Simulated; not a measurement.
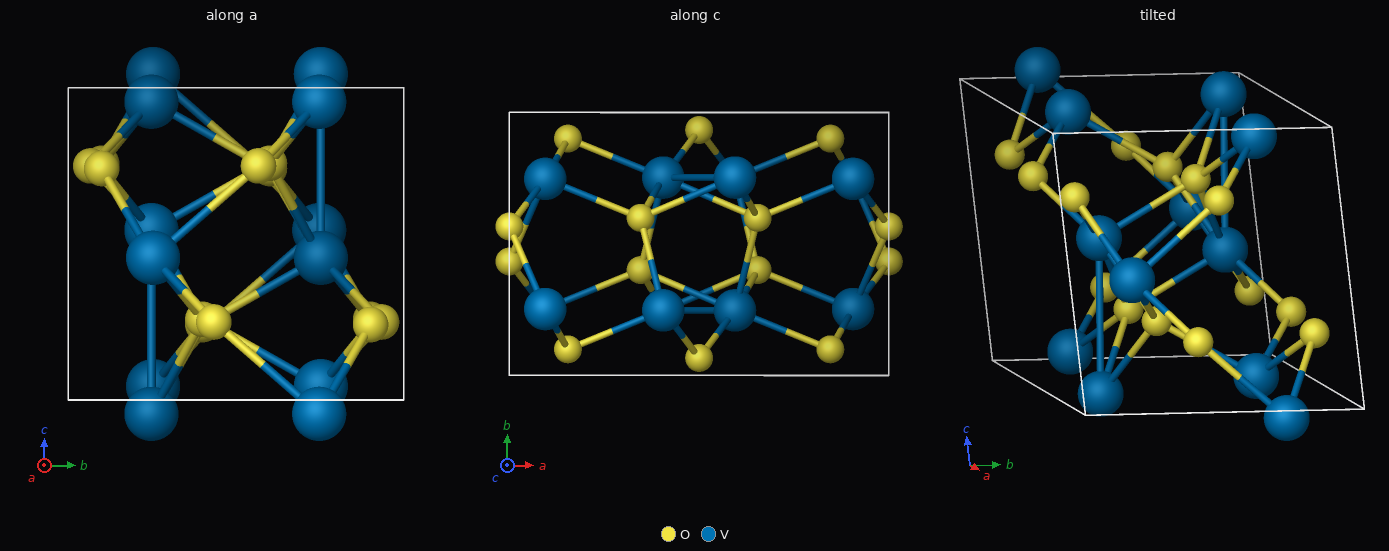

The figure gives a ball-and-stick picture of the atoms, viewed along the a axis, along the c axis and slightly off an axis. The edges of the conventional unit cell are marked.

Cell: a = 8.61 Å, b = 5.01 Å, c = 5.55 Å, α = 90.00°, β = 123.01°, γ = 90.00°.

Question: Find the formula by counting the atoms in the cell.

Answer: V2O3. The cell holds 8 V, 12 O, counting shared atoms by their share.

Question: Lattice type?

Answer: Base-centred monoclinic.

Question: Determine the space group.

Answer: C2/c (No. 15), with O on 4e, O on 8f and V on 8f.

Its origin is a structure as deposited in the Crystallography Open Database. Earlier steps of the study may have refined or changed the cell and positions. It was the input of a calculation with the program.

Timing: the run behind this (10 atoms in its input) took 38 s of wall time on 2 threads of Arm Neoverse V1, with a peak memory of 0.66 GiB. The host was shared, so the time is rough. The program was a development build.
